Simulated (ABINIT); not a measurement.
# GdCu (Pm-3m) in ABINIT: reference runs

How does GdCu come out in PBE? The cell is run as given.

Program: ABINIT 10.8.3 (patched build). These are calculated values, not measurements. Logs are shortened: lines on timing, memory, paths and dates and some standing lists are left out, and cuts for length are marked. The log counts tension as positive stress, the text compression.

## 1. The structure

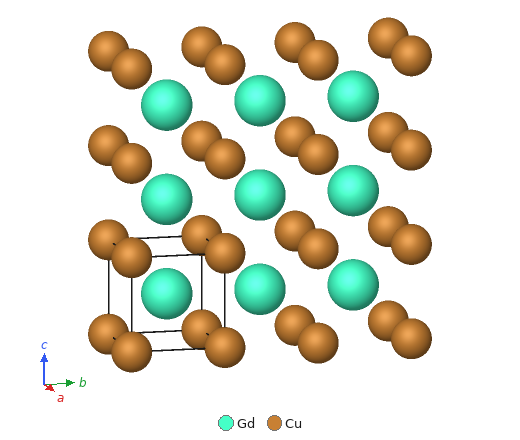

The structure, seen slightly off an axis (gadolinium teal, copper orange).

## 2. Single point, PBE, collinear spin, ferromagnetic start

Input file run.abi:

```
# Pseudopotentials
pp_dirpath "./"
pseudos "Gd.GGA_PBE-JTH.xml, Cu.GGA_PBE-JTH.xml"

# Structure
structure "poscar:POSCAR"
natom 2

# Plane-wave basis
ecut 707.496042 eV
pawecutdg 48.0

# k points
kptopt 1
ngkpt 8 8 8
nshiftk 1
shiftk 0.0 0.0 0.0

# Exchange and correlation
ixc 11

# Bands and occupations
nband 28
occopt 3
tsmear 0.05 eV

# Spin
nsppol 2
spinat
     0.0000000000     0.0000000000     7.0000000000
     0.0000000000     0.0000000000     0.6000000000

# SCF cycle
nstep 100
tolvrs 1.0e-9

# Output
iomode 3
prtwf 0
prteig 0
prtebands 0
enunit 2
prtden 1
prtvha 1
prtvclmb 1
prtpot 1
```

Input file POSCAR:

```
GdCu
1.0
    3.5020000000      0.0000000000      0.0000000000
    0.0000000000      3.5020000000      0.0000000000
    0.0000000000      0.0000000000      3.5020000000
Gd Cu
1 1
Direct
    0.5000000000      0.5000000000      0.5000000000  Gd
    0.0000000000      0.0000000000      0.0000000000  Cu
```

Potentials or basis: JTH PAW PBE v2.0.

On the command line:

```
> abinit run.abi > log 2>&1
```

run.abo:

```text
.Version 10.8.3 of ABINIT
 Symmetries : space group Pm -3 m (#221); Bravais cP (primitive cubic)
================================================================================
 Values of the parameters that define the memory need of the present run
     intxc =       0    ionmov =       0      iscf =      17    lmnmax =      32
     lnmax =       8     mgfft =      32  mpssoang =       4    mqgrid =    3001
     natom =       2  nloc_mem =       2    nspden =       2   nspinor =       1
    nsppol =       2      nsym =      48    n1xccc =       1    ntypat =       2
    occopt =       3   xclevel =       2
       mpw =        1853          nfft =       32768          nkpt =          35
 PAW method is used; the additional fine FFT grid is defined by:
   mgfftf=        45    nfftf =     91125
================================================================================
================================================================================

--------------------------------------------------------------------------------
------------- Echo of variables that govern the present computation ------------
--------------------------------------------------------------------------------
 -outvars: echo values of preprocessed input variables --------
            acell      1.0000000000E+00  1.0000000000E+00  1.0000000000E+00 Bohr
              amu      1.57250000E+02  6.35460000E+01
             ecut      2.60000000E+01 Hartree
           enunit           2
              ixc          11
         kptrlatt        8    0    0      0    8    0      0    0    8
          kptrlen      5.29425671E+01
            natom           2
            nband          28
            ngfft          32      32      32
          ngfftdg          45      45      45
             nkpt          35
           nspden           2
           nsppol           2
            nstep         100
             nsym          48
           ntypat           2
           occopt           3
        pawecutdg      4.80000000E+01 Hartree
         pawxcdev           0
        prtebands           0
           prteig           0
           prtpot           1
         prtvclmb           1
           prtvha           1
            prtwf           0
            rprim      6.6178208929E+00  0.0000000000E+00  0.0000000000E+00
                       0.0000000000E+00  6.6178208929E+00  0.0000000000E+00
                       0.0000000000E+00  0.0000000000E+00  6.6178208929E+00
          spgroup         221
           spinat      0.0000000000E+00  0.0000000000E+00  7.0000000000E+00
                       0.0000000000E+00  0.0000000000E+00  6.0000000000E-01
           tolvrs      1.00000000E-09
           tsmear      1.83746611E-03 Hartree
            typat      1  2
           useylm           1
           xangst      1.7510000000E+00  1.7510000000E+00  1.7510000000E+00
                       0.0000000000E+00  0.0000000000E+00  0.0000000000E+00
            xcart      3.3089104465E+00  3.3089104465E+00  3.3089104465E+00
                       0.0000000000E+00  0.0000000000E+00  0.0000000000E+00
[... 186 lines left out ...]
      occupation numbers for kpt#   1
   1.00000    1.00000    1.00000    1.00000    1.00000    1.00000    1.00000    1.00000
   1.00000    1.00000    1.00000    1.00000    1.00000    1.00000    0.00000    0.00000
   0.00000    0.00000    0.00000    0.00000    0.00000    0.00000    0.00000    0.00000
   0.00000    0.00000    0.00000    0.00000
 prteigrs : prtvol=0 or 1, do not print more k-points.

 Fermi (or HOMO) energy (eV) =   4.21512   Average Vxc (eV)= -10.57723
 Eigenvalues (   eV  ) for nkpt=  35  k points, SPIN UP:
 kpt#   1, nband= 28, wtk=  0.00195, kpt=  0.0000  0.0000  0.0000 (reduced coord)
-108.60555  -65.96604  -65.96604  -65.96604  -41.01214  -18.19152  -18.19152  -18.19152
  -2.31484   -0.28194   -0.28194   -0.28194   -0.27641   -0.27641   -0.27641   -0.23085
   0.59279    0.59279    1.36697    1.36697    1.36697    4.34438    4.34438    8.94897
   8.94897    8.94897   10.43332   10.43332
 prteigrs : prtvol=0 or 1, do not print more k-points.

 Eigenvalues (   eV  ) for nkpt=  35  k points, SPIN DOWN:
 kpt#   1, nband= 28, wtk=  0.00195, kpt=  0.0000  0.0000  0.0000 (reduced coord)
-108.59195  -65.95347  -65.95347  -65.95347  -37.89552  -15.86955  -15.86955  -15.86955
  -1.99364    0.70797    0.70797    1.37841    1.37841    1.37841    4.83851    4.83851
   4.83851    4.84854    4.84854    4.84854    5.00267    5.07498    5.07498   10.08998
  10.08998   10.08998   10.92151   10.92151
 prteigrs : prtvol=0 or 1, do not print more k-points.

--- !EnergyTerms
iteration_state     : {dtset: 1, }
comment             : Components of total free energy in Hartree
kinetic             :  2.26644092520831E+01
hartree             :  7.73496770308681E+01
xc                  : -8.58028375112847E+00
Ewald energy        : -1.88285012337378E+02
psp_core            :  1.53596154677200E+01
local_psp           : -1.82527610942377E+02
PAW spherical_terms : -4.64829591088304E+01
internal            : -3.10502164389043E+02
'-kT*entropy'       : -4.40944766610409E-04
total_energy        : -3.10502605333809E+02
total_energy_eV     : -8.44920632412168E+03
...

--- !EnergyTermsDC
iteration_state     : {dtset: 1, }
comment             : '"Double-counting" decomposition of free energy'
band_energy         : -2.85546081299661E+01
Ewald energy        : -1.88285012337378E+02
psp_core            :  1.53596154677200E+01
xc_dc               : -7.47894727559278E+01
PAW spherical_terms : -3.42326811130719E+01
internal            : -3.10502158868623E+02
'-kT*entropy'       : -4.40944766610409E-04
total_energy_dc     : -3.10502599813390E+02
total_energy_dc_eV  : -8.44920617390342E+03
...

--- !EnergyTermsWithPAWCore
iteration_state     : {dtset: 1, }
comment             : 'Components of total free energy, including PAW core contributions'
Total energy        : -1.29266381889867E+04
Total energy DC     : -1.29266381834663E+04
Total energy (eV)   : -3.51751744622565E+05
Total energy DC (eV): -3.51751744472347E+05
...

 Cartesian components of stress tensor (hartree/bohr^3)
  sigma(1 1)= -2.51174762E-05  sigma(3 2)=  0.00000000E+00
  sigma(2 2)= -2.51174762E-05  sigma(3 1)=  0.00000000E+00
  sigma(3 3)= -2.51174762E-05  sigma(2 1)=  0.00000000E+00

-Cartesian components of stress tensor (GPa)         [Pressure=  7.3898E-01 GPa]
- sigma(1 1)= -7.38981662E-01  sigma(3 2)=  0.00000000E+00
- sigma(2 2)= -7.38981662E-01  sigma(3 1)=  0.00000000E+00
- sigma(3 3)= -7.38981662E-01  sigma(2 1)=  0.00000000E+00

== END DATASET(S) ==============================================================
================================================================================

 -outvars: echo values of variables after computation  --------
            acell      1.0000000000E+00  1.0000000000E+00  1.0000000000E+00 Bohr
           etotal     -3.1050259981E+02
            fcart     -0.0000000000E+00 -0.0000000000E+00 -0.0000000000E+00
                      -0.0000000000E+00 -0.0000000000E+00 -0.0000000000E+00
            rprim      6.6178208929E+00  0.0000000000E+00  0.0000000000E+00
                       0.0000000000E+00  6.6178208929E+00  0.0000000000E+00
                       0.0000000000E+00  0.0000000000E+00  6.6178208929E+00
           strten     -2.5117476160E-05 -2.5117476160E-05 -2.5117476160E-05
                       0.0000000000E+00  0.0000000000E+00  0.0000000000E+00
           xangst      1.7510000000E+00  1.7510000000E+00  1.7510000000E+00
                       0.0000000000E+00  0.0000000000E+00  0.0000000000E+00
             xred      5.0000000000E-01  5.0000000000E-01  5.0000000000E-01
                       0.0000000000E+00  0.0000000000E+00  0.0000000000E+00
 Calculation completed.
```

Wall time 8.3 min (1 thread of Arm Neoverse V1, shared host); peak memory 0.25 GiB.

Results:

| Property | Result |
| --- | --- |
| Free energy | -8449.2062 eV |
| Pressure | 0.7 GPa |
| Band gap on the k mesh | none (metal or under the smearing width) |
| Net moment | 7.16 μB per cell |
| Site moments | Gd +6.98; Cu +0.01 μB |
| Valence electrons inside the program's atomic spheres | Gd 15.46; Cu 17.34 |

Levels at points of the mesh, in eV from the Fermi level:
Spin up:
| k point | band 18 | band 19 | band 20 | band 21 | band 22 | band 23 | band 24 | band 25 | band 26 | band 27 |
| --- | --- | --- | --- | --- | --- | --- | --- | --- | --- | --- |
| (0.00, 0.00, 0.00) | -3.62 | -2.85 | -2.85 | -2.85 | 0.13 | 0.13 | 4.73 | 4.73 | 4.73 | 6.22 |
| (0.50, 0.00, 0.00) | -3.06 | -2.83 | -2.83 | -2.70 | -1.98 | -0.05 | 1.51 | 1.51 | 4.73 | 6.31 |
| (0.50, 0.50, 0.00) | -3.13 | -3.13 | -2.58 | -2.15 | 0.59 | 0.92 | 0.92 | 3.21 | 3.21 | 6.18 |
| (0.50, 0.50, 0.50) | -3.03 | -2.57 | -2.57 | -1.93 | -1.93 | -1.93 | 1.66 | 6.36 | 6.36 | 6.82 |
Spin down:
| k point | band 13 | band 14 | band 15 | band 16 | band 17 | band 18 |
| --- | --- | --- | --- | --- | --- | --- |
| (0.00, 0.00, 0.00) | -2.84 | -2.84 | 0.62 | 0.62 | 0.62 | 0.63 |
| (0.50, 0.00, 0.00) | -2.80 | -2.77 | -1.92 | 0.59 | 0.64 | 0.70 |
| (0.50, 0.50, 0.00) | -2.56 | -2.04 | 0.28 | 0.28 | 0.64 | 0.64 |
| (0.50, 0.50, 0.50) | -2.55 | -1.51 | -1.51 | -1.51 | -0.14 | 0.65 |

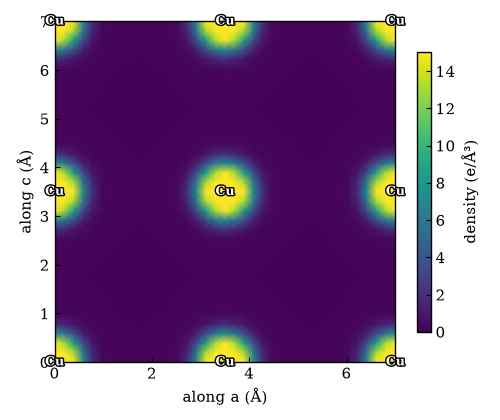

Electron density as the program wrote it (valence pseudo-density with compensation charges) in the ac plane at y = 0.000 (fractional), which holds Cu.

Caveat: small starting moments can end in a higher magnetic state in this program; spin-orbit coupling is left out, which moves the levels of the heavy elements; without U or exact exchange the place of the open f shell is unreliable, which can spoil levels, moments and volumes. The state reached can hang on the start; a lower one may exist.
